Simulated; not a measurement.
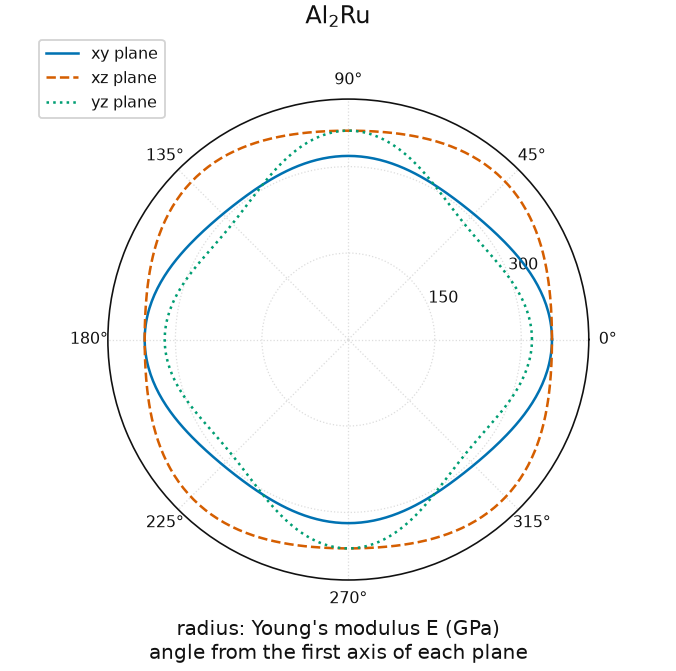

Young's modulus as a function of direction in the xy, xz and yz planes for Al₂Ru, space group Fddd (No. 70).

Over all directions E runs from 283 to 386 GPa, a ratio of 1.36. E is 353 GPa along x, 319 GPa along y and 362 GPa along z, and 314 GPa along the body diagonal x + y + z. The Hill averages are K = 190 GPa and G = 136 GPa with the ions clamped, Poisson's ratio 0.21; K/G = 1.40.

Method: elastic stress-strain coefficients at zero temperature from small strains of the given cell, Voigt order xx yy zz yz xz xy, Cartesian axes of the cell vectors; plane waves with PAW datasets, Γ-centred k mesh. Level: LDA, no spin polarisation.

| setting | value |
| --- | --- |
| wave cutoff | 420 eV |
| k mesh | 10×10×10 |
| occupations | Gaussian |
| smearing width | 0.01 eV |
| ions | clamped |
| strain amplitude | 0.002 |

Structure:
```yaml
crystal:
  lattice:
    - [0.00000, 3.95794, 4.35080]
    - [2.33226, 0.00000, 4.35080]
    - [2.33226, 3.95794, 0.00000]
  atoms:
    - { symbol: Al, position: [0.07886, 0.42114, 0.07886] }
    - { symbol: Al, position: [0.42114, 0.07886, 0.42114] }
    - { symbol: Al, position: [0.17114, 0.82886, 0.17114] }
    - { symbol: Al, position: [0.82886, 0.17114, 0.82886] }
    - { symbol: Ru, position: [0.75000, 0.75000, 0.75000] }
    - { symbol: Ru, position: [0.50000, 0.50000, 0.50000] }
```

Note: a crossing between the sampled k points may be missed.

The LDA elastic-constant run behind this (6 atoms in its input) took 3.1 min (wall time) on 2 threads of Intel Xeon Platinum 8488C (Sapphire Rapids), with a peak memory of 0.85 GiB. Command: `dft run input.yaml --threads 2 --pin off --max-ram 6144MiB --backend cpu --events-out ev --progress --plain --runs-dir out`. The host was shared with other jobs. The program was a development build.
